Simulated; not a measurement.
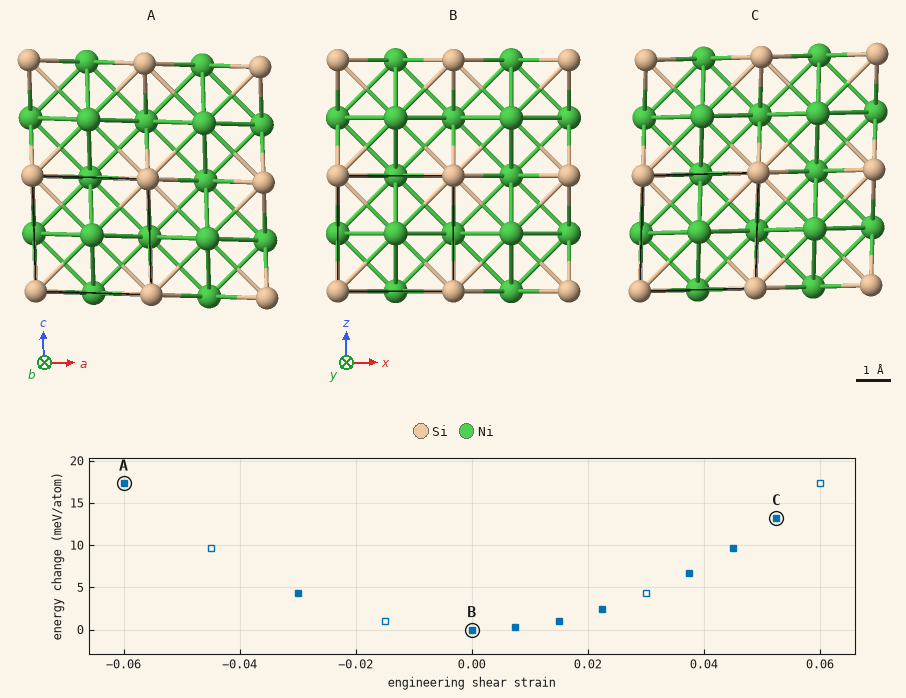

Solid SiNi3 (Pm-3m): the cell is strained in shear in the xz plane, with the atoms kept at their fractional coordinates. x, y and z are the Cartesian axes of the input. The lettered frames are marked on the plot. Hollow markers are points alike by symmetry, not computed again. Style: ball-and-stick. Shown: the cell of the calculation, repeated 2 × 2 × 2 with one cell outlined, along the b axis.

Method: DFT PBEsol, scalar-relativistic, plane waves, PAW. Set-up: plane-wave cutoff 420 eV; k-point mesh 14 × 14 × 14; occupations gaussian; smearing width 0.15 eV; no spin polarisation. Energies (free energies at the smearing named) are counted from the relaxed crystal.

Read off the main features of the energy profile.

Answer. The lowest computed point lies at the strain 0.00 (0.0 meV/atom). At the ends of the scan the energy is 17.4 meV/atom (−0.06) and 17.4 meV/atom (0.06). The curvature at zero strain, (1/V) d²E/dε², is about 150 GPa; it is C₅₅ with clamped ions. The distortion takes the space group from Pm-3m to Cmmm. At the strain −0.06 the cell of the drawing goes a 3.461 → 3.463 Å, c 3.461 → 3.463 Å, β 90.0° → 93.4°.

The computed points:

```csv
engineering shear strain,energy change (meV/atom)
−0.0600,17.4
−0.0450,9.7
−0.0300,4.3
−0.0150,1.1
0.0000,0.0
0.0075,0.3
0.0150,1.1
0.0225,2.4
0.0300,4.3
0.0375,6.7
0.0450,9.7
0.0525,13.3
0.0600,17.4
```

Points that are alike by symmetry were computed once.

Limits of the set-up: an element that often carries a moment was run without spin polarisation.

Time and hardware: 9 of the runs behind this (PBEsol single point; inputs of 4 atoms) took 14 to 43 s of wall time each (median 33 s), on one thread of Intel Xeon Platinum 8259CL (Skylake/Cascade Lake). Launch command: `dft run input.yaml --threads 1 --pin off --max-ram 2560MiB --backend cpu --events-out ev --progress --plain --runs-dir out`. The hosts were shared, so the times are rough. The program was a development build.
